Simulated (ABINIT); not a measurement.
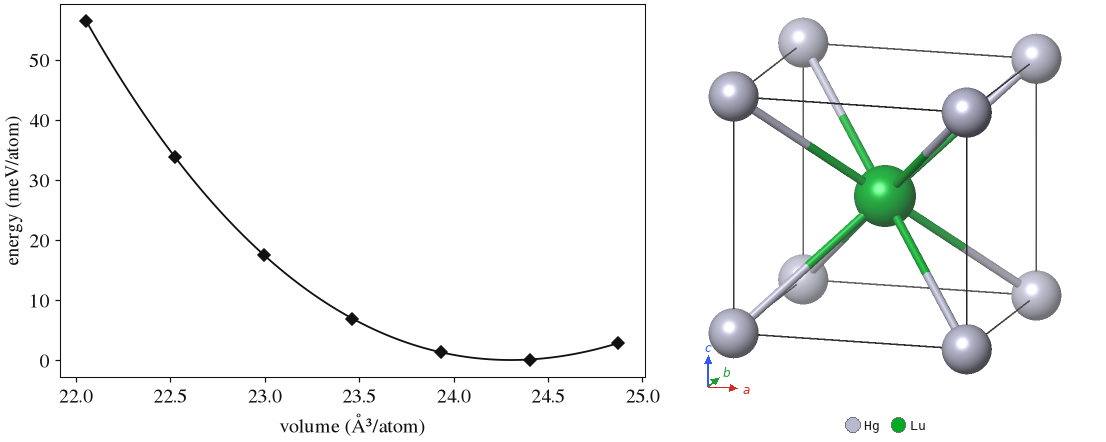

Plotted: energy against volume for LuHg, space group Pm-3m (No. 221). The conventional cell is drawn beside the plot.

Starting cell:
```
Hg Lu
1.0
     3.60700    0.00000    0.00000
     0.00000    3.60700    0.00000
     0.00000    0.00000    3.60700
Hg Lu
1 1
Direct
  0.00000 0.00000 0.00000
  0.50000 0.50000 0.50000
```

Calculation (ABINIT 10.8.3): plane-wave DFT, no spin polarisation; energies at scaled volumes of the given cell, shape and fractions fixed, counted from the fit's minimum, third-order Birch-Murnaghan fit. Level: PBE.

k mesh 7×7×7; occupations Fermi–Dirac; smearing width 0.05 eV; potentials JTH PAW PBE v2.0; wave cutoff 625.9 eV; program settings ecut fine grid 1224.51 eV.

This calculation gives: equilibrium volume 24.30 Å³/atom and bulk modulus 71.1 GPa.

Now Lu is replaced by Sr on all its sites, which gives SrHg in the same structure. The second calculation uses wave cutoff 517.0163 eV. Predict the effect.

The equilibrium volume rises from 24.30 to 32.57 Å³/atom (+34 %) and the bulk modulus falls from 71.1 to 28.4 GPa (−60 %).

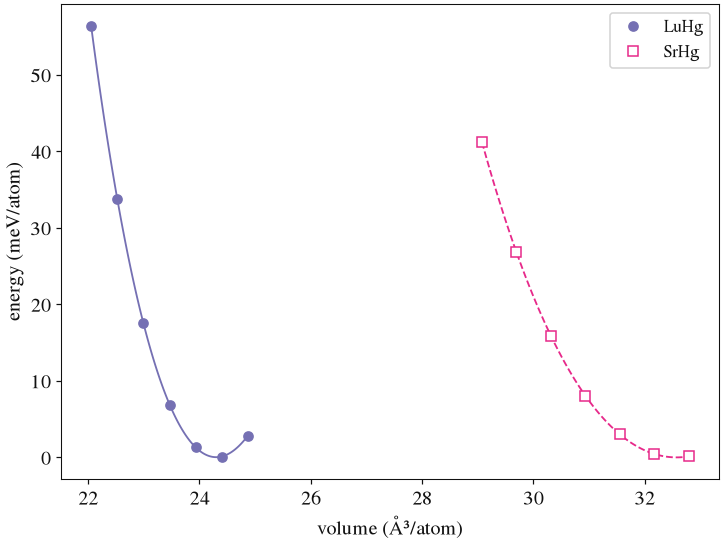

The two results together.

For both, limits of the calculation: pressures at fixed basis lie under the slope of the energies; spin-orbit coupling left out, heavy elements.

V0 and the bulk modulus come from third-order Birch–Murnaghan fits.

Of two timed runs behind this (PBE equation of state; inputs of 2 atoms), the shorter took 1.7 min of wall time and the longer 5.1 min, on one thread of AMD EPYC 9R14 (Zen 4) or Arm Neoverse V1. Launch command: `abinit run.abi > log 2>&1`. The hosts were shared, so the times are rough.
